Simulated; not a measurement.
**SrAlSi: geometry relaxation**

SrAlSi (P-6m2, 3 atoms in the cell), computed with DFT, PBE, plane waves, PAW, no spin polarisation.

The structure derives from a Materials Project entry. Figures and captions count atoms from 1; the log counts them from 0 in places.

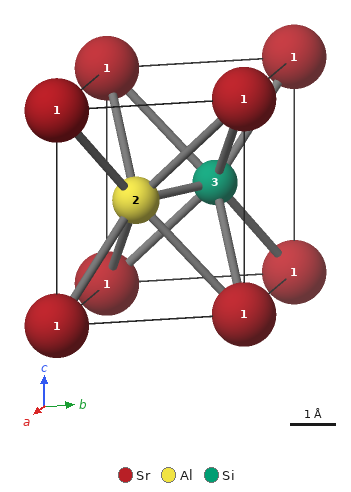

Figure 1. The input geometry (ball-and-stick view of the cell of the calculation, seen slightly off an axis; atoms are numbered from 1 in the order of the input). Near neighbours in the crystal (not all of them lie inside the picture): Sr has 6 Al at 3.55 Å and 6 Si at 3.55 Å; Al has 3 Si at 2.52 Å and 6 Sr at 3.55 Å; Si has 3 Al at 2.52 Å and 6 Sr at 3.55 Å.

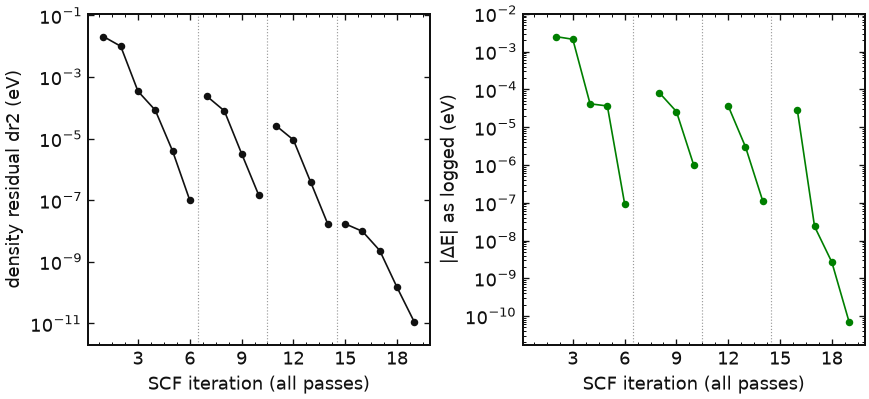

Figure 2. Convergence of the self-consistent field: density residual dr2 and size of the energy change against the SCF iteration. The dotted lines part the SCF passes of the relaxation: geometry steps, rejected trials and re-solves on a re-selected basis. The passes take 6, 4, 4 and 5 iterations.

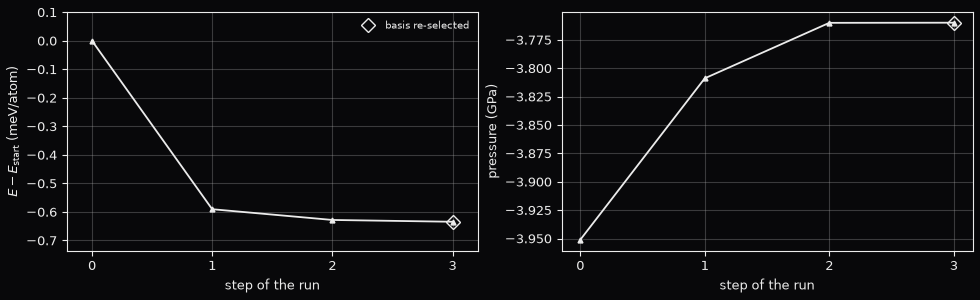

Figure 3. Progress of the relaxation, step by step (the first geometry is step 0 here and step 1 in the log).

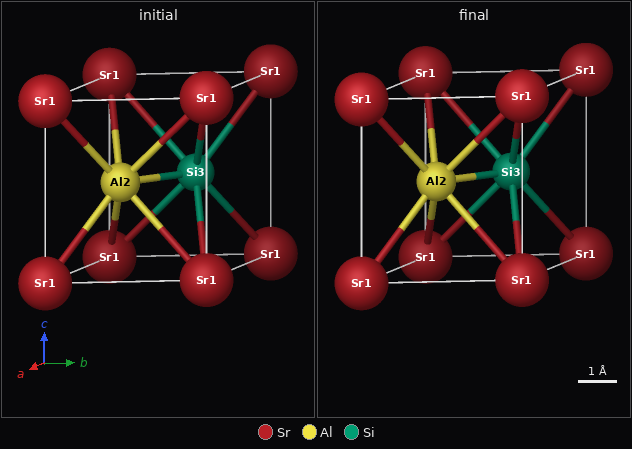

Figure 4. Before (left) and after (right) the relaxation, at one scale (ball-and-stick view of the cell of the calculation, seen slightly off an axis). Over 2 geometry steps the energy falls by 0.6 meV per atom. All forces vanish by symmetry, so only the cell relaxes. Pressure: −3.95 GPa at the start and −3.76 GPa at the end. The atoms keep their places relative to the cell (all moves are under 0.005 Å). The drawn cell changes at constant volume: a = b 4.372 → 4.353 Å (−0.4 %), c 4.986 → 5.030 Å (+0.9 %). Among the contacts that change: Al2–Si3 2.524 → 2.513 Å, Sr1–Si3 3.548 → 3.555 Å, Sr1–Al2 3.548 → 3.555 Å. The space group stays P-6m2 (No. 187). A last SCF at the same geometry on a re-selected plane-wave basis shifts the energy by next to nothing (0.0 meV per atom). (Atoms are counted from 1 in the order of the input.)

These pictures come from the run below.

Input file
```yaml
crystal:
  lattice:
    - [4.3722195625, 0.0, 0.0]
    - [-2.1861097813, 3.786453212, 0.0]
    - [0.0, 0.0, 4.9856260316]
  atoms:
    - { symbol: Sr, position: [0.0, 0.0, 0.0] }
    - { symbol: Al, position: [0.6666666667, 0.3333333333, 0.5] }
    - { symbol: Si, position: [0.3333333333, 0.6666666667, 0.5] }
basis:
  ecutwfc: 420
kpoints:
  mp_grid: { grid: [6, 6, 4] }
hamiltonian:
  xc: pbe
scf:
  occupations: { method: fermi_dirac, width: 0.15 }
output:
  forces: true
  stress: true
  eigenvalues: true
relax:
  adjacent_minimum: "off"
  f_tol: 0.01
  max_steps: 30
  cell: { stress_tol: 0.1, fix: [volume] }
```

Launch command:
```bash
dft run input.yaml --threads 1 --pin off --max-ram 2560MiB --backend cpu --events-out ev --progress --plain --runs-dir out
```

What the program printed
```
Engine: dft, x86_64-unknown-linux-gnu
Pseudopotentials: kind: paw
Pseudopotential: Sr, paw, valence charge 10, recommended cutoff 420 eV (normal), Sr.paw
Pseudopotential: Al, paw, valence charge 3, recommended cutoff 420 eV (normal), Al.paw
Pseudopotential: Si, paw, valence charge 4, recommended cutoff 420 eV (normal), Si.paw
Functional definition: PBE
  parameter kappa = 0.804
  parameter beta = 0.06672455060314922
  exchange = pbe_x(kappa = kappa, mu = beta*pi^2/3)
  correlation = pbe_c(beta = beta)
Crystal: 3 atoms, lattice volume = 82.538 Å³
Basis set: ecut = 420 eV, 1619 PW (Γ), exchange–correlation on 60×60×72 points (8 copies of the dense FFT grid, shifted against one another)
Bands: 13, of which v1, the nominal top of the filled ones, is band 9 counted from 1 (8 counted from 0)
Symmetry: 12 space group operations
Space group: P-6m2 (ITA 187), of the structure as read, at distance tolerance 4.4e-5 Å
k-points: 21 of 144 (time reversal used)
Non-local potential: Sr, projectors of the file, l = 0: 3, l = 1: 2, l = 2: 2
Non-local potential: Al, projectors of the file, l = 0: 2, l = 1: 2, l = 2: 1
Non-local potential: Si, projectors of the file, l = 0: 2, l = 1: 2, l = 2: 2
PAW form: soft (Blöchl's): semilocal exchange-correlation on the pseudo side does not see the compensation charge
PAW one-centre angular grid: Sr, 110 points (default); XC on 64 Gauss nodes
PAW one-centre angular grid: Al, 110 points (default); XC on 64 Gauss nodes
PAW one-centre angular grid: Si, 110 points (default); XC on 64 Gauss nodes
Initial density: superposition of atomic densities (neutral atoms: chi_scale 0, normalization atom), corrected by the library's trained network
Initial wavefunctions: pseudopotential atomic-orbital guess
Functional: x = pbe(κ = 0.804, μ = 0.2195149727645171), c = pbe(β = 0.06672455060314922)
SCF iter   1: F=—  HF=-4718.687816 eV  |F-HF|=—  |Δ(HF+E_count)|=         —  Δρ=2.81e-3  dr2=2.05e-2  ethr=1.77e-3  ⟨swp⟩=6.9  Hψ=2007  notcnv=0
preconditioner: auto → Kerker (q_TF=auto, 2.097 Å⁻¹)  [metal: Δε(μ)=0.043 eV  Ē_g=6.278 eV  σ=0.150 eV  W_gap=0.07  n_scr=20 (ndim 8)  ℏωp=12.3 eV  f_vac=0.000  D(μ)=1.28/eV (n_scr^D=8)]
SCF iter   2: F=—  HF=-4718.685320 eV  |F-HF|=—  |Δ(HF+E_count)|=   2.50e-3  Δρ=1.87e-3  dr2=9.94e-3  ethr=1.21e-4  ⟨swp⟩=1.4  Hψ=470  notcnv=0
SCF iter   3: F=—  HF=-4718.683204 eV  |F-HF|=—  |Δ(HF+E_count)|=   2.12e-3  Δρ=5.39e-4  dr2=3.43e-4  ethr=5.85e-5  ⟨swp⟩=2.0  Hψ=354  notcnv=0
SCF iter   4: F=—  HF=-4718.683162 eV  |F-HF|=—  |Δ(HF+E_count)|=   4.15e-5  Δρ=1.84e-4  dr2=8.34e-5  ethr=2.01e-6  ⟨swp⟩=2.0  Hψ=371  notcnv=0
SCF iter   5: F=—  HF=-4718.683126 eV  |F-HF|=—  |Δ(HF+E_count)|=   3.64e-5  Δρ=4.05e-5  dr2=3.99e-6  ethr=4.91e-7  ⟨swp⟩=2.3  Hψ=348  notcnv=0
SCF iter   6: F=-4718.683126 eV  HF=-4718.683126 eV  |F-HF|=3.48e-8  |Δ(HF+E_count)|=   9.47e-8  Δρ=8.03e-6  dr2=9.91e-8  ethr=5.88e-10  ⟨swp⟩=6.4  Hψ=1849  notcnv=0
SCF 1 converged in 6 iterations: F = -4718.683126 eV  dr2 = 9.91e-8
  greatest PAW one-centre occupation: 0.986 electrons in one spin orbital (limit 2), on the Sr atom at site 0 (counted from 0), in its partial waves of l = 0
relax step   1: F+E_penalty+E_count = -4718.68312567 eV  Δ(F+E_penalty+E_count) = +0.000e0 eV  max|allowed force component| = 6.168e-17 eV/Å  Δτ_max = 0.0000 Å  P = -3.951 GPa  Ω = 82.538 Å³  fix = [volume]  reactions: volume -3.951 GPa  (6 SCF iters, dr2 threshold 1.00e-7 eV, accepted)
Basis set: ecut = 420 eV, 1631 PW (Γ), exchange–correlation on 60×60×72 points (8 copies of the dense FFT grid, shifted against one another)
Initial density: handed on by an earlier stage of this run
Initial wavefunctions: those handed on with the density
iter 1 solved again at ethr=2.54e-6 eV; its pass at ethr=3.10e-3 eV (dr2=4.32e-4 eV) is discarded
SCF iter   1: F=—  HF=-4718.685006 eV  |F-HF|=—  |Δ(HF+E_count)|=         —  Δρ=3.95e-4  dr2=2.34e-4  ethr=2.54e-6  ⟨swp⟩=3.1  Hψ=2178  notcnv=0
preconditioner: auto → Kerker (q_TF=auto, 2.097 Å⁻¹)  [metal: Δε(μ)=0.066 eV  Ē_g=6.333 eV  σ=0.150 eV  W_gap=0.11  n_scr=20 (ndim 8)  ℏωp=12.3 eV  f_vac=0.000  D(μ)=1.29/eV (n_scr^D=8)]
SCF iter   2: F=—  HF=-4718.684924 eV  |F-HF|=—  |Δ(HF+E_count)|=   8.24e-5  Δρ=2.28e-4  dr2=7.93e-5  ethr=1.38e-6  ⟨swp⟩=1.0  Hψ=277  notcnv=0
SCF iter   3: F=—  HF=-4718.684898 eV  |F-HF|=—  |Δ(HF+E_count)|=   2.59e-5  Δρ=3.51e-5  dr2=3.25e-6  ethr=4.67e-7  ⟨swp⟩=2.1  Hψ=349  notcnv=0
SCF iter   4: F=-4718.684897 eV  HF=-4718.684897 eV  |F-HF|=7.86e-9  |Δ(HF+E_count)|=   1.00e-6  Δρ=1.26e-5  dr2=1.42e-7  ethr=1.76e-9  ⟨swp⟩=5.3  Hψ=1611  notcnv=0
SCF 2 converged in 4 iterations: F = -4718.684897 eV  dr2 = 1.42e-7
relax step   2: F+E_penalty+E_count = -4718.68489683 eV  Δ(F+E_penalty+E_count) = -1.771e-3 eV  max|allowed force component| = 3.392e-17 eV/Å  Δτ_max = 0.0000 Å  P = -3.809 GPa  Ω = 82.538 Å³  energy of the carried Pulay correction = -7.855e-6 eV  fix = [volume]  reactions: volume -3.809 GPa  (4 SCF iters, dr2 threshold 3.00e-7 eV, accepted)
iter 1 solved again at ethr=2.83e-7 eV; its pass at ethr=3.10e-3 eV (dr2=4.82e-5 eV) is discarded
SCF iter   1: F=—  HF=-4718.685049 eV  |F-HF|=—  |Δ(HF+E_count)|=         —  Δρ=1.25e-4  dr2=2.60e-5  ethr=2.83e-7  ⟨swp⟩=3.1  Hψ=2150  notcnv=0
preconditioner: auto → Kerker (q_TF=auto, 2.097 Å⁻¹)  [metal: Δε(μ)=0.081 eV  Ē_g=6.330 eV  σ=0.150 eV  W_gap=0.13  n_scr=20 (ndim 8)  ℏωp=12.3 eV  f_vac=0.000  D(μ)=1.29/eV (n_scr^D=8)]
SCF iter   2: F=—  HF=-4718.685013 eV  |F-HF|=—  |Δ(HF+E_count)|=   3.63e-5  Δρ=7.25e-5  dr2=9.05e-6  ethr=1.53e-7  ⟨swp⟩=1.0  Hψ=277  notcnv=0
SCF iter   3: F=—  HF=-4718.685010 eV  |F-HF|=—  |Δ(HF+E_count)|=   3.01e-6  Δρ=1.21e-5  dr2=3.86e-7  ethr=5.33e-8  ⟨swp⟩=2.1  Hψ=351  notcnv=0
SCF iter   4: F=-4718.685010 eV  HF=-4718.685010 eV  |F-HF|=1.01e-9  |Δ(HF+E_count)|=   1.11e-7  Δρ=4.30e-6  dr2=1.63e-8  ethr=2.83e-10  ⟨swp⟩=7.0  Hψ=1460  notcnv=0
SCF 3 converged in 4 iterations: F = -4718.685010 eV  dr2 = 1.63e-8
relax step   3: F+E_penalty+E_count = -4718.68500958 eV  Δ(F+E_penalty+E_count) = -1.128e-4 eV  max|allowed force component| = 1.357e-16 eV/Å  Δτ_max = 0.0000 Å  P = -3.760 GPa  Ω = 82.538 Å³  energy of the carried Pulay correction = -1.045e-5 eV  fix = [volume]  reactions: volume -3.760 GPa  (4 SCF iters, dr2 threshold 4.81e-8 eV, accepted)
Initial wavefunctions: pseudopotential atomic-orbital guess (no wavefunctions were taken with the density)
iter 1 solved again at ethr=1.47e-6 eV; its pass at ethr=3.10e-3 eV (dr2=2.50e-4 eV) is discarded
SCF iter   1: F=—  HF=-4718.685057 eV  |F-HF|=—  |Δ(HF+E_count)|=         —  Δρ=7.31e-6  dr2=1.70e-8  ethr=1.47e-6  ⟨swp⟩=3.4  Hψ=2878  notcnv=0
eigensolver tolerance schedule: the retry pair's looser diagonalisation over-reported the residual by 14680.66 of it (diagonalisation noise at an unbounded share of the residual, at the tolerance the schedule requests for it); recorded, not acted on — ethr = c·dr2/N_el stays at c = 1.0e-1
preconditioner: auto → Kerker (q_TF=auto, 2.097 Å⁻¹)  [metal: Δε(μ)=0.081 eV  Ē_g=6.329 eV  σ=0.150 eV  W_gap=0.13  n_scr=20 (ndim 8)  ℏωp=12.3 eV  f_vac=0.000  D(μ)=1.29/eV (n_scr^D=8)]
SCF iter   2: F=—  HF=-4718.685029 eV  |F-HF|=—  |Δ(HF+E_count)|=   2.88e-5  Δρ=4.33e-6  dr2=9.69e-9  ethr=1.00e-10  ⟨swp⟩=3.7  Hψ=709  notcnv=0
SCF iter   3: F=—  HF=-4718.685029 eV  |F-HF|=—  |Δ(HF+E_count)|=   2.35e-8  Δρ=1.71e-6  dr2=2.31e-9  ethr=5.70e-11  ⟨swp⟩=2.5  Hψ=357  notcnv=0
SCF iter   4: F=—  HF=-4718.685029 eV  |F-HF|=—  |Δ(HF+E_count)|=   2.68e-9  Δρ=3.65e-7  dr2=1.48e-10  ethr=1.36e-11  ⟨swp⟩=2.2  Hψ=370  notcnv=0
SCF iter   5: F=-4718.685029 eV  HF=-4718.685029 eV  |F-HF|=3.64e-12  |Δ(HF+E_count)|=  7.00e-11  Δρ=1.11e-7  dr2=1.11e-11  ethr=1.00e-12  ⟨swp⟩=5.9  Hψ=1227  notcnv=0
SCF 4 converged in 5 iterations: F = -4718.685029 eV  dr2 = 1.11e-11
relax step   4: F+E_penalty+E_count = -4718.68502858 eV  Δ(F+E_penalty+E_count) = -1.900e-5 eV  max|allowed force component| = 1.419e-16 eV/Å  Δτ_max = 0.0000 Å  P = -3.760 GPa  Ω = 82.538 Å³  fix = [volume]  reactions: volume -3.760 GPa  stress off target by 3.75e-4 GPa on what of the cell is left free  SCF on the basis re-selected at this cell (its energy is not comparable with the rows above)  (5 SCF iters)
basis re-selected at this cell: Δ(F+E_penalty+E_count) = -1.900e-5 eV, ΔP = +0.000 GPa vs the last step (what re-selecting the basis moved, of the pressure what is left beyond the Pulay correction that the steps carried, after the strain that the cell walked since its last selection, with what the two solves' SCF thresholds leave and, on support functions, any second-order correction that the steps lacked; it is no measure of the basis error at this ecutwfc). This SCF's stress stands 3.75e-4 GPa from its target on what of the cell is left free (relax.cell.stress_tol is 1.00e-1 GPa) and its largest allowed force component is 1.42e-16 eV/Å (relax.f_tol is 1.00e-2 eV/Å): within both
SCF converged after 5 iterations
Free energy (F): -4718.685029 eV
Harris-Foulkes:  -4718.685029 eV  (|F-HF|=3.64e-12)
Internal energy: -4718.592218 eV  (E = F + TS)
E sigma→0 (E₀):  -4718.638623 eV
Entropy (-TS):   -0.092810 eV (-30.937 meV/atom)
Fermi energy:    6.400742 eV
--- Per-component energies (eV) ---
  E_band       = -103.456758
  E_kinetic    = 303.504182
  E_local      = -736.184468  (includes V_loc(G=0)·N_el)
  E_nonlocal   = 237.314059
  E_hartree    = 186.604788
  E_xc         = -265.954028
  E_vxc        = -234.756079  (∫ρ·V_xc dr)
  E_paw        = -3674.555972  (= ΣΔE_a)
  E_vpaw       = -46.544043  (= ΣTr[D̂ρ^β])
  E_aug_tail   = 0.000003  (compensation charges beyond the density's cutoff)
  E_ewald      = -769.320783
  E_smearing   = -0.092810  (= −TS)
  E_closure    = 0.000000  (closes the sum)
  Σ components = -4718.685029   (vs F -4718.685029, Δ=0.00e0)
--- Forces (eV/Å), atoms counted from 1 ---
  atom   1  Sr    -0.00000000     0.00000000     0.00000000
  atom   2  Al     0.00000000    -0.00000000     0.00000000
  atom   3  Si    -0.00000000     0.00000000    -0.00000000
  max |Σ_I F_I| component: 1.48e-16 eV/Å
--- Stress (GPa, compression-positive) ---
       -3.760050       0.000000      -0.000000
        0.000000      -3.760050       0.000000
       -0.000000       0.000000      -3.759487
  P = ⅓ Tr σ = -3.7599 GPa (-37.599 kbar)
--- Band table (eV; the first three rows and the last of 21) ---
  k-point 0: bands = ["-29.2956", "-11.3411", "-11.2394", "-11.2394", "-2.9673", "4.5418", "5.1958", "5.1958", "5.8720", "7.0487", "8.8070", "8.8070", "10.4335"]
  k-point 1: bands = ["-29.2953", "-11.3626", "-11.2382", "-11.2382", "-2.7786", "3.2051", "5.3169", "5.3169", "7.0050", "7.7869", "8.1686", "8.1686", "9.6203"]
  k-point 2: bands = ["-29.2950", "-11.3838", "-11.2371", "-11.2371", "-2.5658", "2.4303", "5.4548", "5.4548", "7.3155", "7.8331", "7.8331", "8.9558", "8.9558"]
  k-point 20: bands = ["-29.2865", "-11.3407", "-11.3328", "-11.3321", "-1.0890", "0.7877", "3.0507", "4.8874", "5.5862", "8.3137", "10.1561", "10.6755", "11.2148"]
--- Relaxed structure (3 steps of the walk, 3 accepted, 1 SCFs on fresh bases) ---
  F+E_penalty+E_count = -4718.68502858 eV   max|allowed force component| = 1.419e-16 eV/Å   (the final SCF, on the basis selected at the relaxed cell)
  cell:  # Å, volume = 82.5381 Å³
    - [4.353069024491939, 2.8741062701512476e-11, 0.0]
    - [-2.17653451227086, 3.769868359622793, 0.0]
    - [0.0, 0.0, 5.029589239137517]
  atoms:
    - { symbol: Sr, position: [7.679545792773398e-35, -2.2606085861020245e-35, 0.0] }
    - { symbol: Al, position: [0.6666666666666666, 0.33333333333333326, 0.5000000000000001] }
    - { symbol: Si, position: [0.33333333333333337, 0.6666666666666666, 0.5000000000000001] }
```

Trajectory as extended XYZ (Å, eV, eV/Å), 4 frames, from step=1 to step=4
```
3
Lattice="4.3722 0.0000 0.0000 -2.1861 3.7865 0.0000 0.0000 0.0000 4.9856" Properties=species:S:1:pos:R:3:forces:R:3 step=1 energy=-4718.68313 pressure_GPa=-3.95
Sr    0.0000    0.0000    0.0000    0.0000   0.0000   0.0000
Al    2.1861    1.2622    2.4928    0.0000   0.0000   0.0000
Si    0.0000    2.5243    2.4928    0.0000   0.0000   0.0000
3
Lattice="4.3578 0.0000 0.0000 -2.1789 3.7740 0.0000 0.0000 0.0000 5.0187" Properties=species:S:1:pos:R:3:forces:R:3 step=2 energy=-4718.68490 pressure_GPa=-3.81
Sr    0.0000    0.0000    0.0000    0.0000   0.0000   0.0000
Al    2.1789    1.2580    2.5093    0.0000   0.0000   0.0000
Si    0.0000    2.5160    2.5093    0.0000   0.0000   0.0000
3
Lattice="4.3531 0.0000 0.0000 -2.1765 3.7699 0.0000 0.0000 0.0000 5.0296" Properties=species:S:1:pos:R:3:forces:R:3 step=3 energy=-4718.68501 pressure_GPa=-3.76
Sr    0.0000    0.0000    0.0000    0.0000   0.0000   0.0000
Al    2.1765    1.2566    2.5148    0.0000   0.0000   0.0000
Si    0.0000    2.5132    2.5148    0.0000   0.0000   0.0000
3
Lattice="4.3531 0.0000 0.0000 -2.1765 3.7699 0.0000 0.0000 0.0000 5.0296" Properties=species:S:1:pos:R:3:forces:R:3 step=4 energy=-4718.68503 pressure_GPa=-3.76
Sr    0.0000    0.0000    0.0000    0.0000   0.0000   0.0000
Al    2.1765    1.2566    2.5148    0.0000   0.0000   0.0000
Si    0.0000    2.5132    2.5148    0.0000   0.0000   0.0000
```

Key numbers

```tsv
quantity	value
outcome	converged
space group (tolerance 0.01 Å)	P-6m2 (187)
electrons treated	17
free energy	−4718.6850 eV
Fermi energy	6.401 eV
gap on the k-point mesh	none (metallic)
pressure	−3.76 GPa
final volume	82.54 Å³
largest force (length of the vector) at the end	under 0.001 eV/Å
final cell	a = 4.353 Å, b = 4.353 Å, c = 5.030 Å, α = 90.00°, β = 90.00°, γ = 120.00°
hardware	1 thread of AMD EPYC (Zen 3), 189 GiB of memory available, shared host
wall time	29 s
peak memory	0.36 GiB
```

Settings chosen away from the usual ones: volume x 1.10, shape and atoms relaxed. These settings are looser than, or depart from, a standard set-up, so the numbers are not reference values for this system. Results for this metal are sensitive to the k-point mesh.
